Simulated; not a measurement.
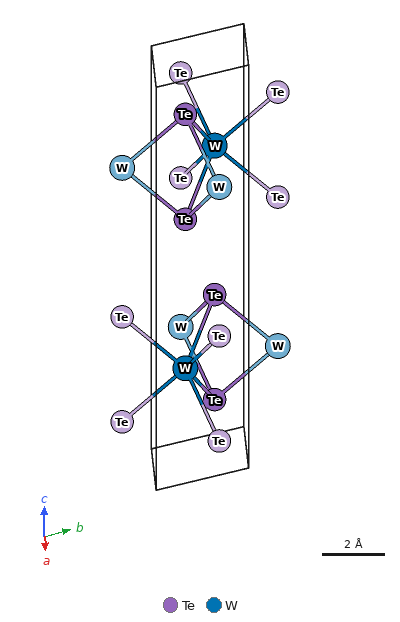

The structure as given in the input (ball-and-stick view of the cell of the calculation, seen at an oblique angle; neighbours outside the cell are drawn fainter).

# Geometry relaxation, with input and output: WTe₂ (part 1 of 2)

WTe₂ (6 atoms in the cell), computed with DFT PBE+D3(BJ), scalar-relativistic, plane waves, PAW.

The structure derives from a Materials Project entry. The run did not end well. It belongs to a series of runs on one base structure; here: volume × 1.06, shape and atoms relaxed.

### The input
```yaml
crystal:
  lattice:
    - [3.5551532553, 0.0, 0.0]
    - [-1.7775766276, 3.0788530335, 0.0]
    - [0.0, 0.0, 14.1206802703]
  atoms:
    - { symbol: Te, position: [0.3333333333, 0.6666666667, 0.3802430296] }
    - { symbol: Te, position: [0.6666666667, 0.3333333333, 0.6197569704] }
    - { symbol: Te, position: [0.6666666667, 0.3333333333, 0.8802430296] }
    - { symbol: Te, position: [0.3333333333, 0.6666666667, 0.1197569704] }
    - { symbol: W, position: [0.3333333333, 0.6666666667, 0.75] }
    - { symbol: W, position: [0.6666666667, 0.3333333333, 0.25] }
basis:
  ecutwfc: 420
kpoints:
  mp_grid: { grid: [12, 12, 2] }
hamiltonian:
  xc: pbe
  dispersion: d3bj
scf:
  occupations: { method: gaussian, width: 0.02 }
output:
  forces: true
  stress: true
  eigenvalues: true
relax:
  adjacent_minimum: "off"
  f_tol: 0.01
  max_steps: 30
  cell: { stress_tol: 0.1, fix: [volume] }
```

Machine: 1 thread of Arm Neoverse V2, 24 GiB of memory available, shared host.

Launch command:
```bash
dft run input.yaml --threads 1 --pin off --max-ram 2560MiB --backend cpu --events-out ev --progress --plain --runs-dir out
```

### Log
```
Engine: dft, aarch64-unknown-linux-gnu
Pseudopotentials: kind: paw
Pseudopotential: Te, paw, valence charge 16, recommended cutoff 420 eV (normal), Te.paw
Pseudopotential: W, paw, valence charge 14, recommended cutoff 420 eV (normal), W.paw
Functional definition: PBE
  parameter kappa = 0.804
  parameter beta = 0.06672455060314922
  exchange = pbe_x(kappa = kappa, mu = beta*pi^2/3)
  correlation = pbe_c(beta = beta)
Crystal: 6 atoms, lattice volume = 154.562 Å³
Basis set: ecut = 420 eV, 2981 PW (Γ), exchange–correlation on 48×48×192 points (8 copies of the dense FFT grid, shifted against one another)
Bands: 56, of which v1, the nominal top of the filled ones, is band 46 counted from 1 (45 counted from 0)
Symmetry: 24 space group operations
Space group: P63/mmc (ITA 194), of the structure as read, at distance tolerance 5.4e-5 Å
k-points: 38 of 288
Non-local potential: Te, projectors of the file, l = 0: 2, l = 1: 2, l = 2: 2, l = 3: 2
Non-local potential: W, projectors of the file, l = 0: 3, l = 1: 2, l = 2: 2, l = 3: 1
PAW form: soft (Blöchl's): semilocal exchange-correlation on the pseudo side does not see the compensation charge
PAW one-centre angular grid: Te, 590 points (default); XC on 64 Gauss nodes
PAW one-centre angular grid: W, 590 points (default); XC on 64 Gauss nodes
Initial density: superposition of atomic densities (neutral atoms: chi_scale 0, normalization atom), corrected by the library's trained network
Initial wavefunctions: pseudopotential atomic-orbital guess
Functional: x = pbe(κ = 0.804, μ = 0.2195149727645171), c = pbe(β = 0.06672455060314922)
SCF iter   1: F=—  HF=-48692.905776 eV  |F-HF|=—  |Δ(HF+E_count)|=         —  Δρ=3.90e-3  dr2=7.70e-3  ethr=1.77e-3  ⟨swp⟩=7.6  Hψ=9476  notcnv=0
preconditioner: auto → Resta (q_TF=auto, 2.502 Å⁻¹)  ε∞=6.6  [insulator: Δε(μ)=0.819 eV  Ē_g=7.549 eV  σ=0.020 eV  W_gap=1.00  n_scr=52 (ndim 8)  ℏωp=17.9 eV  f_vac=0.022  D(μ)=0.00/eV (n_scr^D=0)  ε∞_Penn≈6.6]
SCF iter   2: F=—  HF=-48692.913971 eV  |F-HF|=—  |Δ(HF+E_count)|=   8.19e-3  Δρ=2.28e-3  dr2=2.71e-3  ethr=8.36e-6  ⟨swp⟩=2.0  Hψ=4403  notcnv=0  defer=119
SCF iter   3: F=—  HF=-48692.918785 eV  |F-HF|=—  |Δ(HF+E_count)|=   4.81e-3  Δρ=6.20e-4  dr2=1.76e-3  ethr=2.94e-6  ⟨swp⟩=2.0  Hψ=2954  notcnv=0  defer=119
SCF iter   4: F=—  HF=-48692.918712 eV  |F-HF|=—  |Δ(HF+E_count)|=   7.32e-5  Δρ=1.38e-4  dr2=3.64e-5  ethr=1.91e-6  ⟨swp⟩=2.0  Hψ=2280  notcnv=0  defer=119
SCF iter   5: F=—  HF=-48692.918783 eV  |F-HF|=—  |Δ(HF+E_count)|=   7.11e-5  Δρ=5.52e-5  dr2=6.27e-6  ethr=3.96e-8  ⟨swp⟩=2.0  Hψ=2656  notcnv=0  defer=119
SCF iter   6: F=—  HF=-48692.918794 eV  |F-HF|=—  |Δ(HF+E_count)|=   1.07e-5  Δρ=1.68e-5  dr2=7.69e-7  ethr=6.81e-9  ⟨swp⟩=2.0  Hψ=2690  notcnv=0  defer=119
SCF iter   7: F=-48692.918794 eV  HF=-48692.918794 eV  |F-HF|=1.26e-8  |Δ(HF+E_count)|=   2.20e-7  Δρ=5.51e-6  dr2=7.42e-8  ethr=1.09e-10  ⟨swp⟩=8.8  Hψ=8820  notcnv=0
SCF 1 converged in 7 iterations: F = -48692.918794 eV  dr2 = 7.42e-8
  greatest PAW one-centre occupation: 0.999 electrons in one spin orbital (limit 2), on the W atom at site 5 (counted from 0), in its partial waves of l = 0
relax step   1: F+E_penalty+E_count = -48692.91879402 eV  Δ(F+E_penalty+E_count) = +0.000e0 eV  max|allowed force component| = 4.091e-1 eV/Å  Δτ_max = 0.0000 Å  P = -4.030 GPa  Ω = 154.562 Å³  fix = [volume]  reactions: volume -4.030 GPa  (7 SCF iters, dr2 threshold 1.00e-7 eV, accepted)
Initial density: handed on by an earlier stage of this run
Initial wavefunctions: those handed on with the density
iter 1 solved again at ethr=3.40e-4 eV; its pass at ethr=3.10e-3 eV (dr2=3.13e-1 eV) is discarded
SCF iter   1: F=—  HF=-48692.780845 eV  |F-HF|=—  |Δ(HF+E_count)|=         —  Δρ=9.88e-3  dr2=3.35e-1  ethr=3.40e-4  ⟨swp⟩=1.7  Hψ=9945  notcnv=0
preconditioner: auto → Resta (q_TF=auto, 2.502 Å⁻¹)  ε∞=6.2  [insulator: Δε(μ)=0.749 eV  Ē_g=7.870 eV  σ=0.020 eV  W_gap=1.00  n_scr=52 (ndim 8)  ℏωp=17.9 eV  f_vac=0.056  D(μ)=0.00/eV (n_scr^D=0)  ε∞_Penn≈6.2]
SCF iter   2: F=—  HF=-48692.735757 eV  |F-HF|=—  |Δ(HF+E_count)|=   4.51e-2  Δρ=3.78e-3  dr2=2.30e-2  ethr=3.40e-4  ⟨swp⟩=3.1  Hψ=3167  notcnv=0
SCF iter   3: F=—  HF=-48692.732822 eV  |F-HF|=—  |Δ(HF+E_count)|=   2.94e-3  Δρ=2.28e-3  dr2=5.95e-3  ethr=2.50e-5  ⟨swp⟩=2.5  Hψ=3144  notcnv=0  defer=5
SCF iter   4: F=—  HF=-48692.732184 eV  |F-HF|=—  |Δ(HF+E_count)|=   6.38e-4  Δρ=6.40e-4  dr2=5.52e-4  ethr=6.47e-6  ⟨swp⟩=2.0  Hψ=2532  notcnv=0  defer=5
SCF iter   5: F=—  HF=-48692.732095 eV  |F-HF|=—  |Δ(HF+E_count)|=   8.87e-5  Δρ=1.13e-4  dr2=2.50e-5  ethr=6.00e-7  ⟨swp⟩=3.0  Hψ=4004  notcnv=0  defer=5
SCF iter   6: F=—  HF=-48692.732104 eV  |F-HF|=—  |Δ(HF+E_count)|=   8.79e-6  Δρ=2.30e-5  dr2=1.27e-6  ethr=2.71e-8  ⟨swp⟩=2.0  Hψ=2783  notcnv=0  defer=5
SCF iter   7: F=-48692.732105 eV  HF=-48692.732105 eV  |F-HF|=1.24e-7  |Δ(HF+E_count)|=   1.03e-6  Δρ=6.74e-6  dr2=1.74e-7  ethr=6.52e-10  ⟨swp⟩=7.3  Hψ=8615  notcnv=0
SCF 2 converged in 7 iterations: F = -48692.732105 eV  dr2 = 1.74e-7
relax step   2: F+E_penalty+E_count = -48692.73210530 eV  Δ(F+E_penalty+E_count) = +1.867e-1 eV  max|allowed force component| = 1.342e0 eV/Å  Δτ_max = 0.1248 Å  P = +3.862 GPa  Ω = 154.562 Å³  energy of the carried Pulay correction = -1.611e-17 eV  fix = [volume]  (7 SCF iters, dr2 threshold 6.00e-7 eV, rejected (line search))
Basis set: ecut = 420 eV, 2969 PW (Γ), exchange–correlation on 48×48×192 points (8 copies of the dense FFT grid, shifted against one another)
iter 1 solved again at ethr=2.25e-4 eV; its pass at ethr=3.10e-3 eV (dr2=2.07e-1 eV) is discarded
SCF iter   1: F=—  HF=-48692.972510 eV  |F-HF|=—  |Δ(HF+E_count)|=         —  Δρ=7.32e-3  dr2=1.90e-1  ethr=2.25e-4  ⟨swp⟩=1.9  Hψ=8640  notcnv=0
preconditioner: auto → Resta (q_TF=auto, 2.502 Å⁻¹)  ε∞=6.4  [insulator: Δε(μ)=0.861 eV  Ē_g=7.691 eV  σ=0.020 eV  W_gap=1.00  n_scr=52 (ndim 8)  ℏωp=17.9 eV  f_vac=0.024  D(μ)=0.00/eV (n_scr^D=0)  ε∞_Penn≈6.4]
SCF iter   2: F=—  HF=-48692.948651 eV  |F-HF|=—  |Δ(HF+E_count)|=   2.39e-2  Δρ=2.82e-3  dr2=1.62e-2  ethr=2.06e-4  ⟨swp⟩=3.0  Hψ=3013  notcnv=0
SCF iter   3: F=—  HF=-48692.946958 eV  |F-HF|=—  |Δ(HF+E_count)|=   1.69e-3  Δρ=1.73e-3  dr2=3.44e-3  ethr=1.76e-5  ⟨swp⟩=2.0  Hψ=2789  notcnv=0
SCF iter   4: F=—  HF=-48692.946551 eV  |F-HF|=—  |Δ(HF+E_count)|=   4.06e-4  Δρ=3.10e-4  dr2=1.62e-4  ethr=3.74e-6  ⟨swp⟩=2.1  Hψ=2615  notcnv=0
SCF iter   5: F=—  HF=-48692.946533 eV  |F-HF|=—  |Δ(HF+E_count)|=   1.80e-5  Δρ=6.55e-5  dr2=7.58e-6  ethr=1.76e-7  ⟨swp⟩=3.0  Hψ=3818  notcnv=0
SCF iter   6: F=—  HF=-48692.946523 eV  |F-HF|=—  |Δ(HF+E_count)|=   1.08e-5  Δρ=1.25e-5  dr2=5.65e-7  ethr=8.24e-9  ⟨swp⟩=2.0  Hψ=2716  notcnv=0
SCF iter   7: F=—  HF=-48692.946523 eV  |F-HF|=—  |Δ(HF+E_count)|=   2.15e-7  Δρ=3.47e-6  dr2=3.69e-8  ethr=6.14e-10  ⟨swp⟩=2.0  Hψ=2807  notcnv=0
SCF iter   8: F=—  HF=-48692.946523 eV  |F-HF|=—  |Δ(HF+E_count)|=   2.41e-8  Δρ=1.33e-6  dr2=2.89e-9  ethr=4.01e-11  ⟨swp⟩=2.0  Hψ=3268  notcnv=0
SCF iter   9: F=—  HF=-48692.946523 eV  |F-HF|=—  |Δ(HF+E_count)|=   2.02e-9  Δρ=4.37e-7  dr2=3.89e-10  ethr=1.00e-12  ⟨swp⟩=6.0  Hψ=7783  notcnv=0
SCF iter  10: F=-48692.946523 eV  HF=-48692.946523 eV  |F-HF|=7.28e-12  |Δ(HF+E_count)|=  3.42e-10  Δρ=9.13e-8  dr2=1.82e-11  ethr=1.00e-12  ⟨swp⟩=4.9  Hψ=6811  notcnv=0
SCF 3 converged in 10 iterations: F = -48692.946523 eV  dr2 = 1.82e-11
relax step   3: F+E_penalty+E_count = -48692.94652275 eV  Δ(F+E_penalty+E_count) = -2.773e-2 eV  max|allowed force component| = 6.339e-2 eV/Å  Δτ_max = 0.0373 Å  P = -2.132 GPa  Ω = 154.562 Å³  fix = [volume]  reactions: volume -2.132 GPa  (10 SCF iters, accepted)
iter 1 solved again at ethr=3.51e-7 eV; its pass at ethr=3.10e-3 eV (dr2=3.23e-4 eV) is discarded
SCF iter   1: F=—  HF=-48692.947234 eV  |F-HF|=—  |Δ(HF+E_count)|=         —  Δρ=4.14e-4  dr2=3.49e-4  ethr=3.51e-7  ⟨swp⟩=3.0  Hψ=10419  notcnv=0
preconditioner: auto → Resta (q_TF=auto, 2.502 Å⁻¹)  ε∞=6.5  [insulator: Δε(μ)=0.897 eV  Ē_g=7.658 eV  σ=0.020 eV  W_gap=1.00  n_scr=52 (ndim 8)  ℏωp=17.9 eV  f_vac=0.024  D(μ)=0.00/eV (n_scr^D=0)  ε∞_Penn≈6.5]
SCF iter   2: F=—  HF=-48692.947183 eV  |F-HF|=—  |Δ(HF+E_count)|=   5.08e-5  Δρ=2.01e-4  dr2=8.28e-5  ethr=3.51e-7  ⟨swp⟩=2.0  Hψ=2382  notcnv=0
SCF iter   3: F=—  HF=-48692.947152 eV  |F-HF|=—  |Δ(HF+E_count)|=   3.09e-5  Δρ=1.14e-4  dr2=2.38e-5  ethr=9.00e-8  ⟨swp⟩=1.7  Hψ=2261  notcnv=0
SCF iter   4: F=—  HF=-48692.947147 eV  |F-HF|=—  |Δ(HF+E_count)|=   4.59e-6  Δρ=1.77e-5  dr2=7.44e-7  ethr=2.59e-8  ⟨swp⟩=2.0  Hψ=2690  notcnv=0
SCF iter   5: F=-48692.947147 eV  HF=-48692.947147 eV  |F-HF|=2.10e-9  |Δ(HF+E_count)|=   9.65e-8  Δρ=5.94e-6  dr2=9.39e-8  ethr=3.09e-10  ⟨swp⟩=6.4  Hψ=9217  notcnv=0
SCF 4 converged in 5 iterations: F = -48692.947147 eV  dr2 = 9.39e-8
relax step   4: F+E_penalty+E_count = -48692.94714739 eV  Δ(F+E_penalty+E_count) = -6.246e-4 eV  max|allowed force component| = 2.462e-2 eV/Å  Δτ_max = 0.0017 Å  P = -1.920 GPa  Ω = 154.562 Å³  energy of the carried Pulay correction = +1.074e-17 eV  fix = [volume]  reactions: volume -1.920 GPa  (5 SCF iters, dr2 threshold 2.85e-7 eV, accepted)
iter 1 solved again at ethr=2.69e-8 eV; its pass at ethr=3.10e-3 eV (dr2=2.48e-5 eV) is discarded
SCF iter   1: F=—  HF=-48692.947382 eV  |F-HF|=—  |Δ(HF+E_count)|=         —  Δρ=1.29e-4  dr2=2.46e-5  ethr=2.69e-8  ⟨swp⟩=3.0  Hψ=10306  notcnv=0
preconditioner: auto → Resta (q_TF=auto, 2.502 Å⁻¹)  ε∞=6.5  [insulator: Δε(μ)=0.892 eV  Ē_g=7.659 eV  σ=0.020 eV  W_gap=1.00  n_scr=52 (ndim 8)  ℏωp=17.9 eV  f_vac=0.024  D(μ)=0.00/eV (n_scr^D=0)  ε∞_Penn≈6.5]
SCF iter   2: F=—  HF=-48692.947367 eV  |F-HF|=—  |Δ(HF+E_count)|=   1.47e-5  Δρ=6.96e-5  dr2=8.41e-6  ethr=2.67e-8  ⟨swp⟩=1.7  Hψ=2178  notcnv=0
SCF iter   3: F=—  HF=-48692.947366 eV  |F-HF|=—  |Δ(HF+E_count)|=   1.12e-6  Δρ=3.19e-5  dr2=3.27e-6  ethr=9.14e-9  ⟨swp⟩=2.0  Hψ=2576  notcnv=0
SCF iter   4: F=—  HF=-48692.947365 eV  |F-HF|=—  |Δ(HF+E_count)|=   4.81e-7  Δρ=6.42e-6  dr2=8.17e-8  ethr=3.55e-9  ⟨swp⟩=2.0  Hψ=2560  notcnv=0
SCF iter   5: F=-48692.947365 eV  HF=-48692.947365 eV  |F-HF|=2.23e-9  |Δ(HF+E_count)|=   8.81e-9  Δρ=2.09e-6  dr2=8.88e-9  ethr=8.52e-11  ⟨swp⟩=5.2  Hψ=7279  notcnv=0
SCF 5 converged in 5 iterations: F = -48692.947365 eV  dr2 = 8.88e-9
relax step   5: F+E_penalty+E_count = -48692.94736523 eV  Δ(F+E_penalty+E_count) = -2.178e-4 eV  max|allowed force component| = 2.729e-5 eV/Å  Δτ_max = 0.0000 Å  P = -1.961 GPa  Ω = 154.562 Å³  energy of the carried Pulay correction = +1.074e-17 eV  fix = [volume]  reactions: volume -1.961 GPa  (5 SCF iters, dr2 threshold 7.83e-8 eV, accepted)
Initial wavefunctions: pseudopotential atomic-orbital guess (no wavefunctions were taken with the density)
iter 1 solved again at ethr=9.26e-8 eV; its pass at ethr=3.10e-3 eV (dr2=8.52e-5 eV) is discarded
SCF iter   1: F=—  HF=-48692.947182 eV  |F-HF|=—  |Δ(HF+E_count)|=         —  Δρ=9.38e-5  dr2=3.26e-7  ethr=9.26e-8  ⟨swp⟩=3.8  Hψ=14887  notcnv=0
```

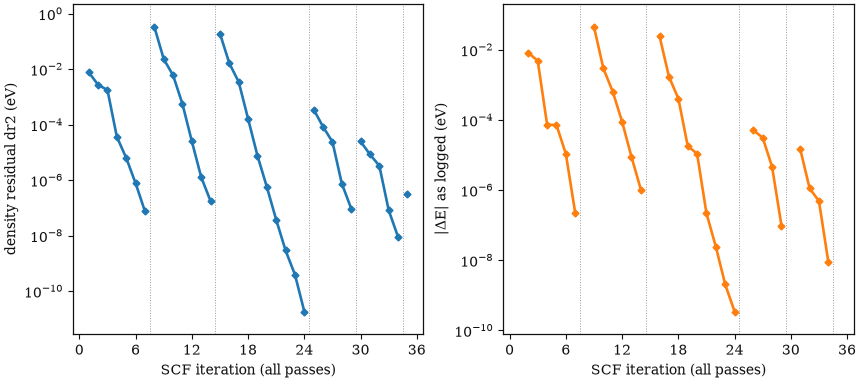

Convergence of the self-consistent field: density residual dr2 and size of the energy change against the SCF iteration. Dotted lines part the SCF passes that the log prints in full.

Timing: the PBE+D3(BJ) fixed-volume relaxation behind this (6 atoms in its input) was stopped at its time limit after 87 s of wall time on one thread of Arm Neoverse V2. The machine was shared, and the program was a development build.
